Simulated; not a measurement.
SiC (interface cell)

Input

```
crystal:
  lattice:
    - [3.0969404451, 0.0, 0.0]
    - [-1.5484702225, 2.6820290994, 0.0]
    - [0.0, 0.0, 30.3436954168]
  atoms:
    - { symbol: C, position: [0.6666666667, 0.3333333333, 0.0521666667] }
    - { symbol: Si, position: [0.3333333333, 0.6666666667, 0.0313333333] }
    - { symbol: Si, position: [0.6666666667, 0.3333333333, 0.1146666667] }
    - { symbol: C, position: [0.0, 0.0, 0.1355] }
    - { symbol: Si, position: [1.0, 1.0, 0.198] }
    - { symbol: C, position: [0.6666666667, 0.3333333333, 0.3021666667] }
    - { symbol: C, position: [0.3333333333, 0.6666666667, 0.2188333333] }
    - { symbol: Si, position: [0.3333333333, 0.6666666667, 0.2813333333] }
    - { symbol: Si, position: [0.6666666667, 0.3333333333, 0.3646666667] }
    - { symbol: C, position: [1.0, 1.0, 0.3855] }
    - { symbol: Si, position: [1.0, 1.0, 0.448] }
    - { symbol: C, position: [0.3333333333, 0.6666666667, 0.4688333333] }
    - { symbol: Si, position: [0.6666666667, 0.3333333333, 0.9478333333] }
    - { symbol: C, position: [0.3333333333, 0.6666666667, 0.9686666667] }
    - { symbol: C, position: [0.6666666667, 0.3333333333, 0.8853333333] }
    - { symbol: Si, position: [0.0, 0.0, 0.8645] }
    - { symbol: C, position: [1.0, 1.0, 0.802] }
    - { symbol: Si, position: [0.6666666667, 0.3333333333, 0.6978333333] }
    - { symbol: Si, position: [0.3333333333, 0.6666666667, 0.7811666667] }
    - { symbol: C, position: [0.3333333333, 0.6666666667, 0.7186666667] }
    - { symbol: C, position: [0.6666666667, 0.3333333333, 0.6353333333] }
    - { symbol: Si, position: [1.0, 1.0, 0.6145] }
    - { symbol: C, position: [1.0, 1.0, 0.552] }
    - { symbol: Si, position: [0.3333333333, 0.6666666667, 0.5311666667] }
basis:
  ecutwfc: 420
kpoints:
  mp_grid: { grid: [12, 12, 1] }
hamiltonian:
  xc: pbe
scf:
  occupations: { method: gaussian, width: 0.05 }
output:
  forces: true
  stress: true
  eigenvalues: true
  populations: true
  write_density: true
  write_potential: true
  elf: true
  volumetric_format: npy
relax:
  adjacent_minimum: "off"
  f_tol: 0.02
  max_steps: 60
  cell: { fix: [a, b, alpha, beta, gamma], stress_tol: 0.1 }
```

Launched as:

```sh
dft run input.yaml --threads 2 --pin off --max-ram 5120MiB --backend cpu --events-out ev --progress --plain --runs-dir out
```

The fields are those of the relaxed geometry.

Computed with DFT PBE, scalar-relativistic, plane waves, PAW.

Core electrons are frozen (PAW), and the valence fields are smoothed inside the atomic spheres.

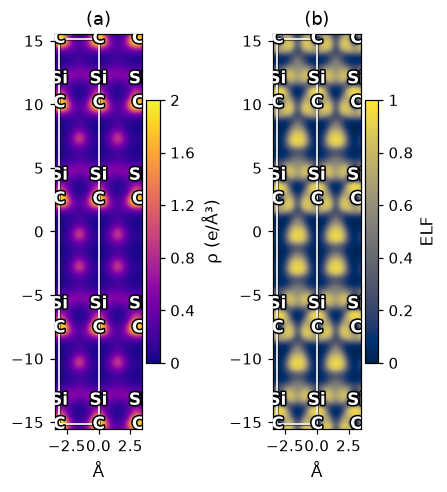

Figure 1. (a) valence pseudo-density; (b) ELF on the (100) plane of the calculation cell.

> What do the fields say about this system?

The plane passes through C and Si nuclei.
Atoms just off the plane (Si, 0.9 Å away and C, 0.9 Å away) can leave unmarked features too.
Si–C (1.90 Å): the density is about 0.87 e/Å³ at the midpoint; the ELF peaks at about 0.95 between the atoms; a shared electron pair.
Between the atoms the lowest density in this plane is 0.04 e/Å³.

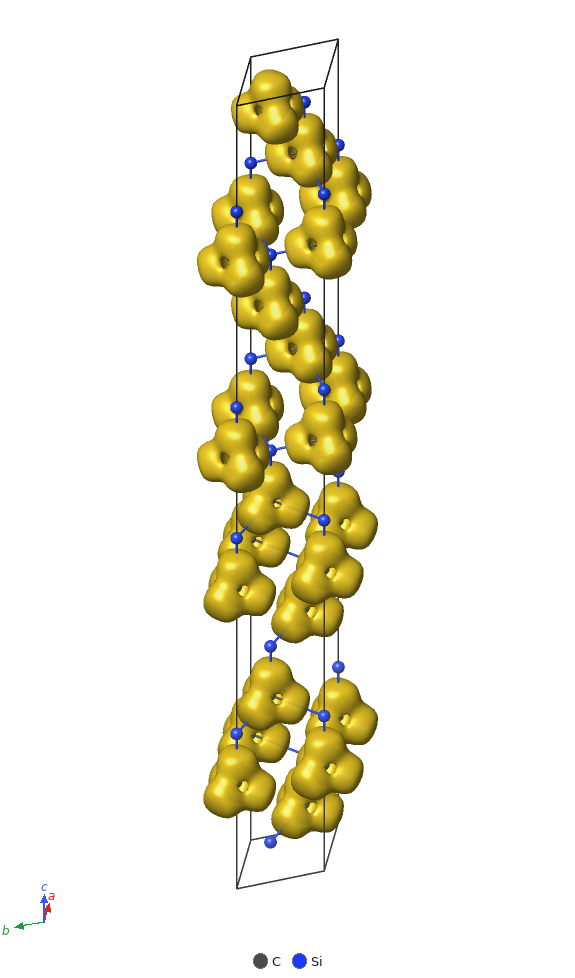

Figure 2. Isosurface of the ELF at 0.7 (yellow), seen at an oblique angle. Core shells and regions of very low density are left out. Sticks mark near contacts.

> Where are the electrons localised?

At this value the surface marks out twelve regions on C in which the atom's valence shell and bonds are merged, counted in one cell of 24 atoms. Any copies at cell faces, edges or corners count once.

> Does the calculation give a band gap?

It is gapped, with a Kohn–Sham gap of 1.6 eV on the k-point mesh (the band edges may lie off the mesh, which would make the gap smaller).

Cost: the PBE cell relaxation behind this (24 atoms in its input) took 2.2 min on 2 threads of AMD EPYC 7R43 (Zen 3), with a peak memory of 0.75 GiB. The host was shared with other jobs. The program was a development build.
